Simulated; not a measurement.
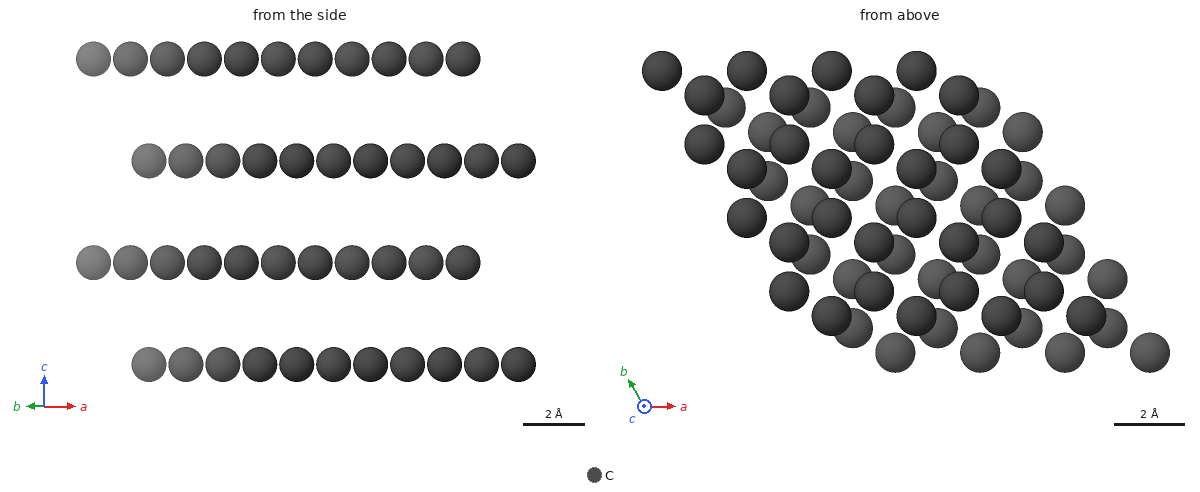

A spheres-only picture of a periodic slab, seen from the side and from above. The surface normal points up in side views; the vacuum is left out. 4×4 cells are drawn in the plane, with atoms at the edges repeated.

The cell holds 8 C.

Q: Estimate the thickness.

A: About 10 Å from the lowest to the highest atom.

Q: What is the stacking of atomic planes, top to bottom?

A: Four planes: C / C / C / C.

Provenance: a structure listed in the Materials Project. The crystal was then opened or pressed together across a cut. A calculation with the program used it as input.

Run time: the LDA single point behind this took 13 s (wall time) on 2 threads of Intel Xeon 6975P-C (Granite Rapids). Shared host; development build.
